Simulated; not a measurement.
## SnSi₅₃: geometry relaxation (part 4 of 4)

The same run, continued: SnSi₅₃ (defect cell, 54 atoms in the cell); DFT, PBE, plane-wave PAW, default files, scalar-relativistic, frozen cores, no spin polarisation; cutoff 420 eV, 3×3×3 k-mesh, Fermi–Dirac smearing of 0.01 eV. The structure derives from an entry of the Crystallography Open Database. It belongs to a series of runs on one base structure; here: Sn on a Si site, charge +0, ions relaxed.

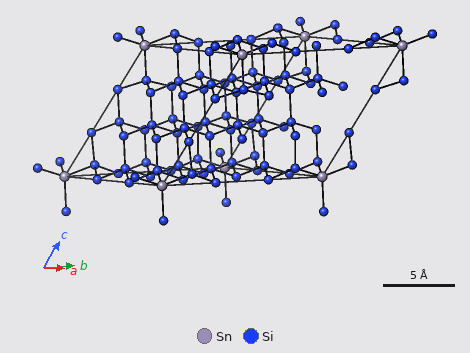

The geometry at step 4 of the log (ball-and-stick view of the cell of the calculation, seen at an oblique angle; bonded neighbours outside the cell are drawn too).

Trajectory as extended XYZ, continued:
```
54
Lattice="0.0000 8.1461 8.1461 8.1461 0.0000 8.1461 8.1461 8.1461 0.0000" Properties=species:S:1:pos:R:3:forces:R:3 step=4 energy=-39721.07588
Sn    0.0000    0.0000    0.0000    0.0000   0.0000   0.0000
Si    2.7346    2.7346   -0.0016    0.0008   0.0008   0.0035
Si    5.4114    5.4114   -0.0016   -0.0008  -0.0008   0.0035
Si    2.7346   -0.0016    2.7346    0.0008   0.0035   0.0008
Si    5.4310    2.7150    2.7150    0.0004  -0.0004  -0.0004
Si    8.1477    5.4114    2.7346   -0.0035  -0.0008   0.0008
Si    5.4114   -0.0016    5.4114   -0.0008   0.0035  -0.0008
Si    8.1477    2.7346    5.4114   -0.0035   0.0008  -0.0008
Si   10.8605    5.4316    5.4316    0.0072  -0.0072  -0.0072
Si   -0.0016    2.7346    2.7346    0.0035   0.0008   0.0008
Si    2.7150    5.4310    2.7150   -0.0004   0.0004  -0.0004
Si    5.4114    8.1477    2.7346   -0.0008  -0.0035   0.0008
Si    2.7150    2.7150    5.4310   -0.0004  -0.0004   0.0004
Si    5.4310    5.4310    5.4310    0.0004   0.0004   0.0004
Si    8.1461    8.1461    5.4326    0.0000   0.0000   0.0050
Si    5.4114    2.7346    8.1477   -0.0008   0.0008  -0.0035
Si    8.1461    5.4326    8.1461    0.0000   0.0050   0.0000
Si   10.8595    8.1461    8.1461   -0.0050   0.0000   0.0000
Si   -0.0016    5.4114    5.4114    0.0035  -0.0008  -0.0008
Si    2.7346    8.1477    5.4114    0.0008  -0.0035  -0.0008
Si    5.4316   10.8605    5.4316   -0.0072   0.0072  -0.0072
Si    2.7346    5.4114    8.1477    0.0008  -0.0008  -0.0035
Si    5.4326    8.1461    8.1461    0.0050   0.0000   0.0000
Si    8.1461   10.8595    8.1461    0.0000  -0.0050   0.0000
Si    5.4316    5.4316   10.8605   -0.0072  -0.0072   0.0072
Si    8.1461    8.1461   10.8595    0.0000   0.0000  -0.0050
Si   10.8605   10.8605   10.8605    0.0072   0.0072   0.0072
Si    1.4504    1.4504    1.4504    0.0052   0.0052   0.0052
Si    4.0730    4.0730    1.3568    0.0000   0.0000  -0.0095
Si    6.6957    6.6957    1.4504   -0.0052  -0.0052   0.0052
Si    4.0730    1.3568    4.0730    0.0000  -0.0095   0.0000
Si    6.7893    4.0730    4.0730    0.0095   0.0000   0.0000
Si    9.5018    6.7903    4.0740   -0.0022   0.0022   0.0008
Si    6.6957    1.4504    6.6957   -0.0052   0.0052  -0.0052
Si    9.5018    4.0740    6.7903   -0.0022   0.0008   0.0022
Si   12.2181    6.7903    6.7903   -0.0008   0.0022   0.0022
Si    1.3568    4.0730    4.0730   -0.0095   0.0000   0.0000
Si    4.0730    6.7893    4.0730    0.0000   0.0095   0.0000
Si    6.7903    9.5018    4.0740    0.0022  -0.0022   0.0008
Si    4.0730    4.0730    6.7893    0.0000   0.0000   0.0095
Si    6.7882    6.7882    6.7882   -0.0029  -0.0029  -0.0029
Si    9.5039    9.5039    6.7882    0.0029   0.0029  -0.0029
Si    6.7903    4.0740    9.5018    0.0022   0.0008  -0.0022
Si    9.5039    6.7882    9.5039    0.0029  -0.0029   0.0029
Si   12.2181    9.5018    9.5018   -0.0008  -0.0022  -0.0022
Si    1.4504    6.6957    6.6957    0.0052  -0.0052  -0.0052
Si    4.0740    9.5018    6.7903    0.0008  -0.0022   0.0022
Si    6.7903   12.2181    6.7903    0.0022  -0.0008   0.0022
Si    4.0740    6.7903    9.5018    0.0008   0.0022  -0.0022
Si    6.7882    9.5039    9.5039   -0.0029   0.0029   0.0029
Si    9.5018   12.2181    9.5018   -0.0022  -0.0008  -0.0022
Si    6.7903    6.7903   12.2181    0.0022   0.0022  -0.0008
Si    9.5018    9.5018   12.2181   -0.0022  -0.0022  -0.0008
Si   12.2191   12.2191   12.2191    0.0000   0.0000   0.0000
```

The run was set up as follows.

Input:
```yaml
crystal:
  lattice:
    - [0.0, 8.14605, 8.14605]
    - [8.14605, 0.0, 8.14605]
    - [8.14605, 8.14605, 0.0]
  atoms:
    - { symbol: Sn, position: [0.0, 0.0, 0.0] }
    - { symbol: Si, position: [0.0, 0.0, 0.3333333333] }
    - { symbol: Si, position: [0.0, 0.0, 0.6666666667] }
    - { symbol: Si, position: [0.0, 0.3333333333, 0.0] }
    - { symbol: Si, position: [0.0, 0.3333333333, 0.3333333333] }
    - { symbol: Si, position: [0.0, 0.3333333333, 0.6666666667] }
    - { symbol: Si, position: [0.0, 0.6666666667, 0.0] }
    - { symbol: Si, position: [0.0, 0.6666666667, 0.3333333333] }
    - { symbol: Si, position: [0.0, 0.6666666667, 0.6666666667] }
    - { symbol: Si, position: [0.3333333333, 0.0, 0.0] }
    - { symbol: Si, position: [0.3333333333, 0.0, 0.3333333333] }
    - { symbol: Si, position: [0.3333333333, 0.0, 0.6666666667] }
    - { symbol: Si, position: [0.3333333333, 0.3333333333, 0.0] }
    - { symbol: Si, position: [0.3333333333, 0.3333333333, 0.3333333333] }
    - { symbol: Si, position: [0.3333333333, 0.3333333333, 0.6666666667] }
    - { symbol: Si, position: [0.3333333333, 0.6666666667, 0.0] }
    - { symbol: Si, position: [0.3333333333, 0.6666666667, 0.3333333333] }
    - { symbol: Si, position: [0.3333333333, 0.6666666667, 0.6666666667] }
    - { symbol: Si, position: [0.6666666667, 0.0, 0.0] }
    - { symbol: Si, position: [0.6666666667, 0.0, 0.3333333333] }
    - { symbol: Si, position: [0.6666666667, 0.0, 0.6666666667] }
    - { symbol: Si, position: [0.6666666667, 0.3333333333, 0.0] }
    - { symbol: Si, position: [0.6666666667, 0.3333333333, 0.3333333333] }
    - { symbol: Si, position: [0.6666666667, 0.3333333333, 0.6666666667] }
    - { symbol: Si, position: [0.6666666667, 0.6666666667, 0.0] }
    - { symbol: Si, position: [0.6666666667, 0.6666666667, 0.3333333333] }
    - { symbol: Si, position: [0.6666666667, 0.6666666667, 0.6666666667] }
    - { symbol: Si, position: [0.0833333333, 0.0833333333, 0.0833333333] }
    - { symbol: Si, position: [0.0833333333, 0.0833333333, 0.4166666667] }
    - { symbol: Si, position: [0.0833333333, 0.0833333333, 0.75] }
    - { symbol: Si, position: [0.0833333333, 0.4166666667, 0.0833333333] }
    - { symbol: Si, position: [0.0833333333, 0.4166666667, 0.4166666667] }
    - { symbol: Si, position: [0.0833333333, 0.4166666667, 0.75] }
    - { symbol: Si, position: [0.0833333333, 0.75, 0.0833333333] }
    - { symbol: Si, position: [0.0833333333, 0.75, 0.4166666667] }
    - { symbol: Si, position: [0.0833333333, 0.75, 0.75] }
    - { symbol: Si, position: [0.4166666667, 0.0833333333, 0.0833333333] }
    - { symbol: Si, position: [0.4166666667, 0.0833333333, 0.4166666667] }
    - { symbol: Si, position: [0.4166666667, 0.0833333333, 0.75] }
    - { symbol: Si, position: [0.4166666667, 0.4166666667, 0.0833333333] }
    - { symbol: Si, position: [0.4166666667, 0.4166666667, 0.4166666667] }
    - { symbol: Si, position: [0.4166666667, 0.4166666667, 0.75] }
    - { symbol: Si, position: [0.4166666667, 0.75, 0.0833333333] }
    - { symbol: Si, position: [0.4166666667, 0.75, 0.4166666667] }
    - { symbol: Si, position: [0.4166666667, 0.75, 0.75] }
    - { symbol: Si, position: [0.75, 0.0833333333, 0.0833333333] }
    - { symbol: Si, position: [0.75, 0.0833333333, 0.4166666667] }
    - { symbol: Si, position: [0.75, 0.0833333333, 0.75] }
    - { symbol: Si, position: [0.75, 0.4166666667, 0.0833333333] }
    - { symbol: Si, position: [0.75, 0.4166666667, 0.4166666667] }
    - { symbol: Si, position: [0.75, 0.4166666667, 0.75] }
    - { symbol: Si, position: [0.75, 0.75, 0.0833333333] }
    - { symbol: Si, position: [0.75, 0.75, 0.4166666667] }
    - { symbol: Si, position: [0.75, 0.75, 0.75] }
kpoints:
  mp_grid: { grid: [3, 3, 3] }
scf:
  occupations: { method: fermi_dirac, width: 0.01 }
hamiltonian:
  xc: pbe
  pseudopotentials: { kind: paw, frozen_core: stored }
output:
  forces: true
  stress: true
  populations: true
  efg: { quadrupole_moments_barn: { Sn: -0.132 } }
relax:
  f_tol: 0.02
  max_steps: 50
```

Command:
```bash
dft run input.yaml --threads 4 --pin off --max-ram 8192MiB --backend cpu --events-out ev --progress --plain --runs-dir out
```

Summary:

```json
{"quantity": "outcome", "value": "converged"}
{"quantity": "electrons treated", "value": "226"}
{"quantity": "free energy", "value": "−39721.0759 eV"}
{"quantity": "Fermi energy", "value": "6.711 eV"}
{"quantity": "gap on the k-point mesh", "value": "0.52 eV"}
{"quantity": "pressure", "value": "3.11 GPa"}
{"quantity": "final volume", "value": "1081.11 Å³"}
{"quantity": "field gradient V_zz (10²¹ V/m²)", "value": "Sn 0.0000, Si 0.34, Si 0.34, Si 0.34, Si −0.0191, Si 0.34, Si 0.34, Si 0.34 (the first 8 of 54 sites)"}
{"quantity": "largest force (length of the vector) at the end, held atoms and coordinates included", "value": "0.013 eV/Å"}
{"quantity": "hardware", "value": "4 threads of Intel Xeon (Granite Rapids), 64 GiB of memory available, shared host"}
{"quantity": "wall time", "value": "46 s (CPU time 2.6 min)"}
{"quantity": "peak memory", "value": "3.7 GiB"}
```

Remarks:

The program warns: the field gradients leave out spin–orbit coupling; the SCF threshold is looser than advised for the printed stress.
